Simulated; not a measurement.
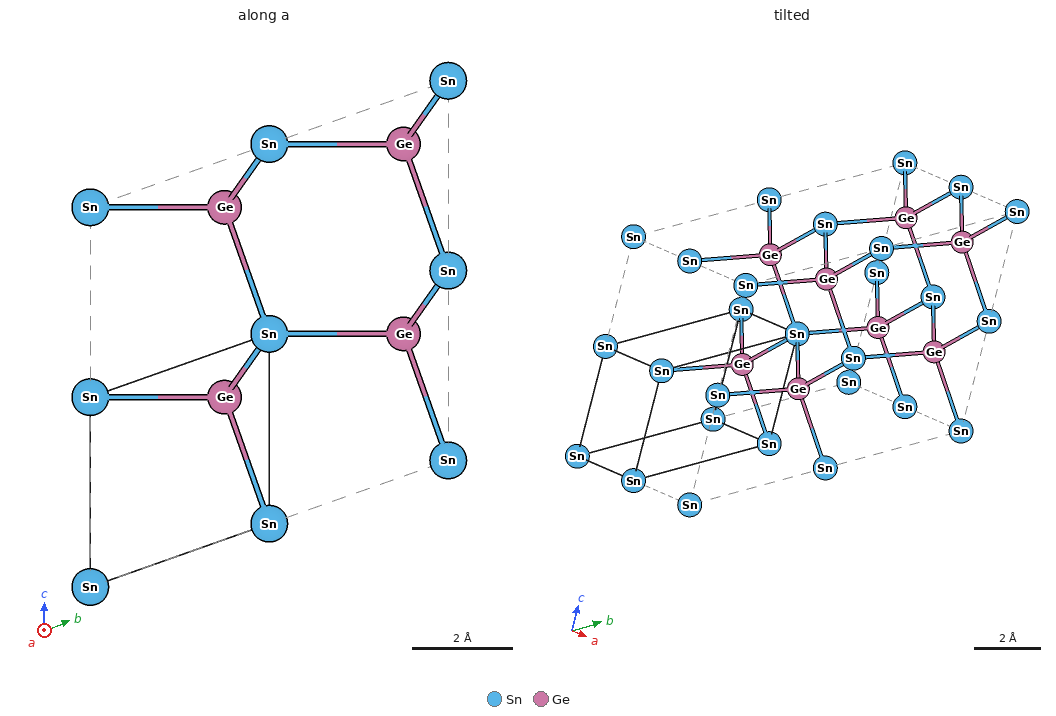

An orthographic ball-and-stick view of the structure, along the a axis and slightly off an axis. A 2×2×2 array of cells is drawn; the simulation cell has the solid edges.

Here is the input:
```yaml
crystal:
  lattice:
    - [0.0, 3.1163227551, 3.1163227551]
    - [3.1163227551, 0.0, 3.1163227551]
    - [3.1163227551, 3.1163227551, 0.0]
  atoms:
    - { symbol: Sn, position: [0.0, 0.0, 0.0] }
    - { symbol: Ge, position: [0.75, 0.75, 0.75] }
basis:
  ecutwfc: 420
kpoints:
  mp_grid: { grid: [12, 12, 12] }
hamiltonian:
  xc: pbesol
scf:
  occupations: { method: gaussian, width: 0.1 }
output:
  forces: true
  stress: true
  eigenvalues: true
```
Run as:
```sh
dft run input.yaml --threads 1 --pin off --max-ram 1331MiB --backend cpu --events-out ev --progress --plain --runs-dir out
```

Results below were computed with DFT PBEsol, scalar-relativistic, plane waves, PAW; the settings were plane-wave cutoff 420 eV, a 12×12×12 sampling of the Brillouin zone, Gaussian smearing of 0.1 eV, no spin polarisation.

What is the band gap, if any?

No gap: in this calculation bands cross the Fermi level.

What is the computed pressure?

The computed pressure is -2.6 GPa (stretched: it would shrink).

The model was built from a structure listed in the Materials Project, with elements exchanged, so it need not be a known form of the compound. The cell was then strained or its atoms displaced on purpose. It went into a calculation with the program.

Timing: the PBEsol single point behind this (2 atoms in its input) needed 17 s of wall time on one thread (processor not recorded). The program was a development build.
